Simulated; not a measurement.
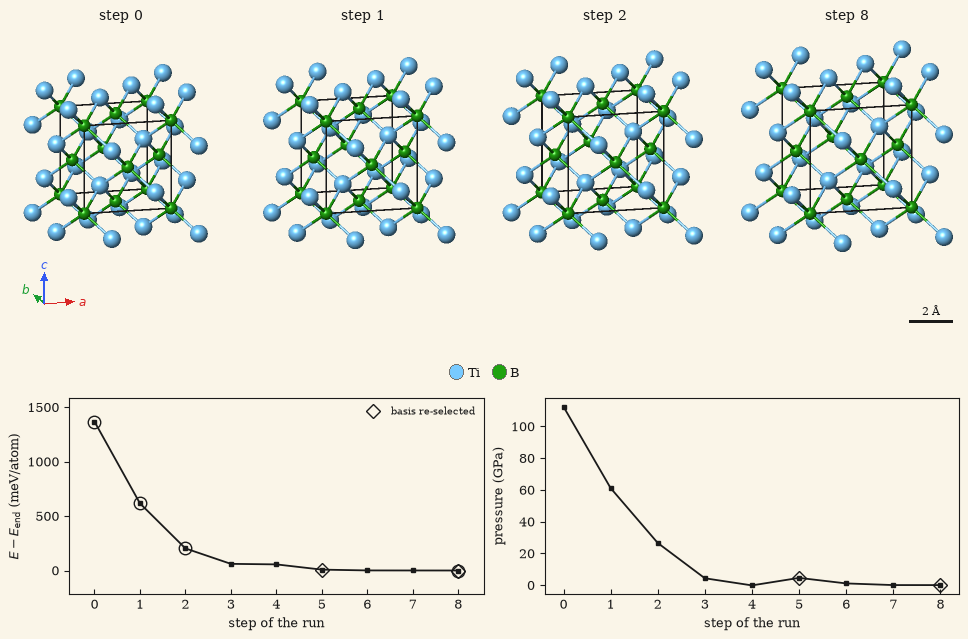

Frames of a relaxation of a crystal of TiB (set up in F-43m) (coarse preliminary run), marked on the history of the run. A ball-and-stick model of the conventional cell (4 times the calculation's cell), seen slightly off an axis. Lengths and directions refer to the drawn axes.

Computed with DFT PBEsol, scalar-relativistic, plane waves, PAW. Settings: plane-wave cutoff 420 eV; k-point mesh 8 × 8 × 8; occupations gaussian; smearing width 0.1 eV; no spin polarisation; cell and atoms relaxed; force threshold 0.05 eV/Å; at most 80 steps.

**What happens along the run?**

The atoms keep their places relative to the cell (all moves are under 0.005 Å). Cell: a = b = c 4.202 → 4.907 Å (+16.8 %). Volume +59.2 %. Near-neighbour distances that change, for instance: Ti–Ti 2.971 → 3.470 Å, B–Ti 1.820 → 2.125 Å. The space group stays F-43m (No. 216). After 6 accepted moves (8 points after the start) the energy has fallen by 1368 meV per atom. All forces vanish by symmetry, so only the cell relaxes. Pressure: 112.45 GPa at the start and 0.06 GPa at the end. The SCF was repeated twice at an unchanged geometry on a basis and grid sized afresh for the cell, which shifted the energy by 48.2 meV per atom at most. Energy changes below include the shifts from bases selected anew. From step 0 to 1: volume +15.3 %, energy −751 meV per atom. From step 1 to 2: volume +14.6 %, energy −414 meV per atom. From step 2 to 8: volume +20.4 %, energy −203 meV per atom.

A run of the PBEsol cell relaxation behind this (2 atoms in its input) took 8.8 s (wall time) on one thread of Arm Neoverse V2, with a peak memory of 0.29 GiB. The command was `dft run input.yaml --threads 1 --pin off --max-ram 2560MiB --backend cpu --events-out ev --progress --plain --runs-dir out`. The host was shared with other jobs. The program was a development build.
